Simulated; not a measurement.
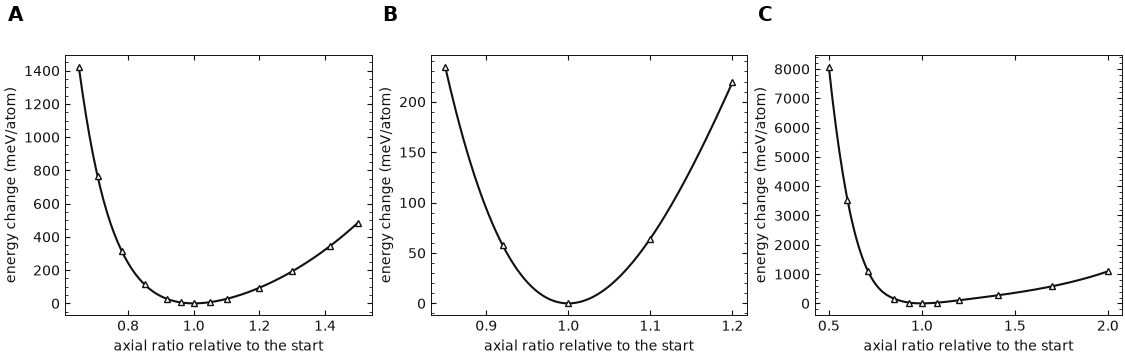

Each panel shows the energy change against relative axial ratio for one of these solids: Ga₂AsP, R3m (No. 160), 21.5 Å³/atom, path axial; MgO, Fm-3m (No. 225), 9.7 Å³/atom, path tetragonal; ZrO₂, Fm-3m (No. 225), 10.9 Å³/atom, path trigonal.

Computed with an electronic-structure code: deformation of a crystal at fixed volume, lengths along the axis scaled against those across it, fractional coordinates fixed, by plane-wave density functional theory with PAW datasets, free energies less that of the undisturbed cell, pressure positive in compression; scalar-relativistic. Level: r2SCAN, no spin polarisation.

### Match the panels to the solids.

A is MgO (energy change from 0 meV/atom to 1421 meV/atom); B is Ga₂AsP (energy change from 0 meV/atom to 234 meV/atom); C is ZrO₂ (energy change from 0 meV/atom to 8065 meV/atom).

For Ga₂AsP, limits of the calculation: gap closes along the scan on a mesh chosen for the insulator; shape and atomic fractions are frozen while scaling, which makes layered, chain and framework solids too stiff.

For MgO, limits of the calculation: reference crystal is not relaxed.

For ZrO₂, limits of the calculation: atoms far too close at some points of the scan; gap closes along the scan on a mesh chosen for the insulator; reference crystal is not relaxed.

Timing: 29 of the runs behind this (r2SCAN single point; inputs of 2 to 4 atoms) took 4.6 s to 3.1 min of wall time each (median 9.7 s), on one thread of Intel Xeon at 2.5 GHz (Skylake/Cascade Lake). Launch command: `dft run input.yaml --threads 1 --pin off --max-ram 2560MiB --backend cpu --events-out ev --progress --plain --runs-dir out`. The hosts were shared, so the times are rough. The program was a development build.
